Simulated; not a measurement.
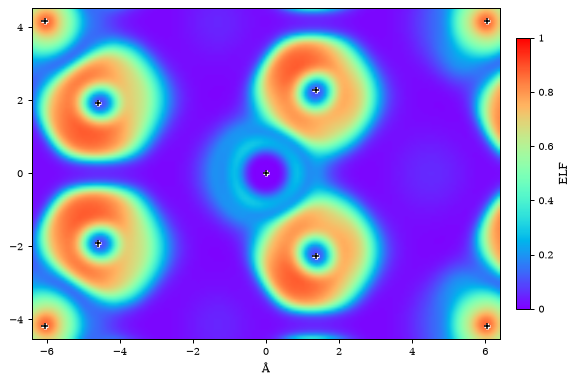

The ELF on a plane through atoms (crosses mark nuclei in the plane).

Level of theory: DFT, PBE, plane waves, PAW.

Candidates:
A. ZnSe₂, a = 6.36 Å, b = 6.36 Å, c = 6.36 Å, α = 90.00°, β = 90.00°, γ = 90.00°. Space group Pa-3; a cell that goes back to a database of computed crystals (as listed there, or changed since), not necessarily the ambient phase; started from the database structure prototype, which need not be the ambient phase.
B. In₅AgSe₈, a = 5.90 Å, b = 5.90 Å, c = 12.11 Å, α = 90.00°, β = 90.00°, γ = 90.00°. Space group P-42m; a cell that goes back to a database of computed crystals (as listed there, or changed since), not necessarily the ambient phase; started from the database structure prototype, which need not be the ambient phase.
C. CsSnBr₃, a = 8.36 Å, b = 11.77 Å, c = 8.23 Å, α = 90.00°, β = 90.00°, γ = 90.00°. Space group Pnma; a cell that goes back to a database of computed crystals (as listed there, or changed since), not necessarily the ambient phase; started from the database structure prototype, which need not be the ambient phase.

> Which candidate gave the map?

Candidate B: In₅AgSe₈ on the (11̄0) plane of the conventional cell, which holds In, Ag and Se. Ag–Se (2.68 Å): the ELF is about 0.30 at the midpoint and 0.15 at its lowest between the atoms. In–Se (2.65 Å): the ELF is about 0.50 at the midpoint.

Timing: 3 timed runs behind this (PBE relaxation; inputs of 12 to 20 atoms) needed 22 to 28 s of wall time each, on one NVIDIA H100 GPU, with 2 threads of AMD EPYC 7R13 (Zen 3). The hosts were shared, so the times are rough. The program was a development build.
